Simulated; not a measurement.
## Electronic structure of BaTiO$_{3}$ in real space

The calculation's input:

```
crystal:
  lattice:
    - [4.0288515454, 0.0, 0.0]
    - [0.0, 4.0288515454, 0.0]
    - [0.0, 0.0, 4.0288515454]
  atoms:
    - { symbol: Ba, position: [0.5004578627, 0.5002289314, 0.5] }
    - { symbol: Ti, position: [0.0169457659, 0.008472883, 0.0] }
    - { symbol: O, position: [0.4724487242, -0.0067695954, 0.0] }
    - { symbol: O, position: [-0.0135391909, 0.4862243621, 0.0] }
    - { symbol: O, position: [-0.0135391909, -0.0067695954, 0.5] }
basis:
  ecutwfc: 520.0
kpoints:
  mp_grid: { grid: [8, 8, 8] }
hamiltonian:
  xc: pbe
  pseudopotentials: { kind: paw, paw: { folder: soft_1 } }
  hubbard: { sites: [{ species: Ti, l: d, u_eff: 4.0 }] }
scf:
  occupations: { method: gaussian, width: 0.05 }
output:
  forces: true
  stress: true
  eigenvalues: true
  write_density: true
  write_potential: true
  elf: true
  volumetric_format: npy
```

Command:

```sh
dft run input.yaml --threads 2 --pin off --max-ram 4096MiB --backend cpu --events-out ev --progress --plain --runs-dir out
```

Below, planes, directions and counts refer to the conventional cell (a = 4.03 Å, b = 4.03 Å, c = 4.03 Å, α = 90.00°, β = 90.00°, γ = 90.00°).

Space group Pm; a point of a scan over the structure, not its minimum; not relaxed (largest force 0.4 eV/Å); computed pressure about 2 GPa in this cell; computed without spin polarisation; Hubbard U of 4 eV on Ti d only; PAW files of the earlier set (soft_1).

All numbers below come from an electronic-structure code, DFT PBE+U, scalar-relativistic, plane waves, PAW.

The density is the valence pseudo-density of a PAW calculation; it isn't the true density close to the nuclei.

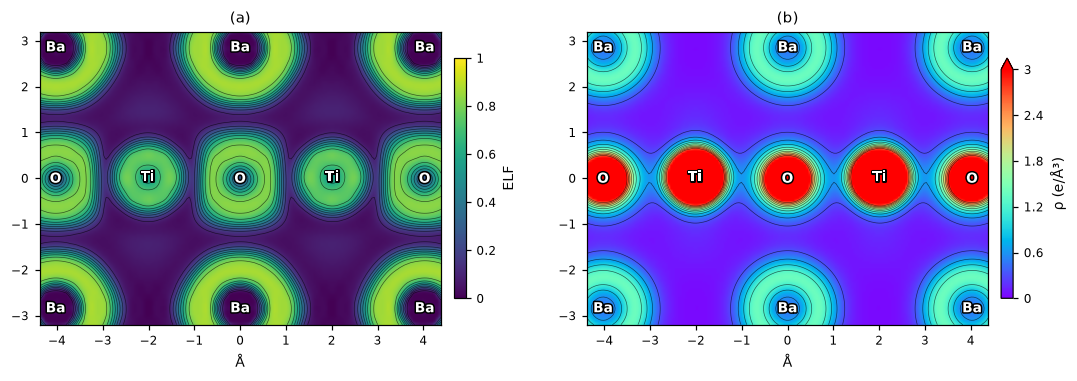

Figure 1. (a) electron localisation function; (b) valence charge density (pseudo) on the (101) plane of the conventional cell.

### Read the bonding off the picture.

The section cuts through Ba, Ti and O sites. Ti–O (2.02 Å): ρ is about 0.61 e/Å³ halfway; the ELF peaks at about 0.80 in the valence shell of O, 0.6 Å from its nucleus, and is about 0.20 at the midpoint (no localised pair shows between them). Ba–O (2.83 Å): ρ is about 0.2 e/Å³ halfway; the ELF is about 0.10 at the midpoint: an ionic contact with no shared pair. Ba–O (2.87 Å): ρ at the midpoint is about 0.18 e/Å³; the ELF is about 0.10 at the midpoint (a largely ionic contact). Between the atoms the lowest density in this plane is 0.04 e/Å³. The features right at Ba and Ti lie inside the PAW spheres, where the map follows smoothed inner orbitals and isn't to be read closely.

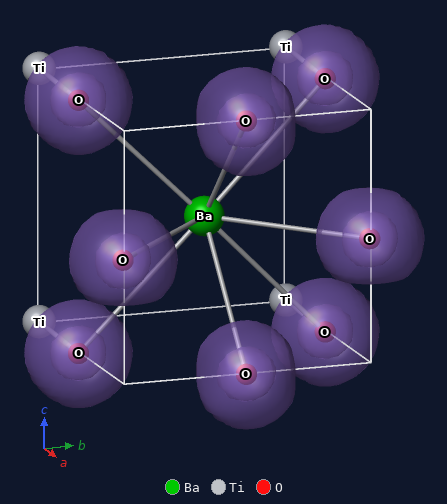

Figure 2. Isosurface of the ELF at 0.75 (purple), seen at an oblique angle. Core shells and regions of very low density are left out. Sticks mark near contacts.

### Where are the electrons localised?

The surface consists of three regions wrapped around O (the valence shell of each), counted in one cell of 5 atoms. Regions shared between cells count once.


Ti–O (1.84 Å): the ELF peaks at about 0.80 in the valence shell of O, 0.6 Å from its nucleus, and is about 0.25 at the midpoint: no shared electron pair shows on this line. Ba–O (2.79 Å): the ELF is about 0.15 at the midpoint; an ionic contact with no shared pair.

### Does the calculation make it a metal, or give it a gap?

It is gapped, with a Kohn–Sham gap of 2.4 eV at the computed k-points, an upper bound to the gap of this method.

The PBE+U single point behind this (5 atoms in its input) took 56 s of wall time on 2 threads of Arm Neoverse N1, with a peak memory of 0.73 GiB. The host was shared with other jobs. The program was a development build.
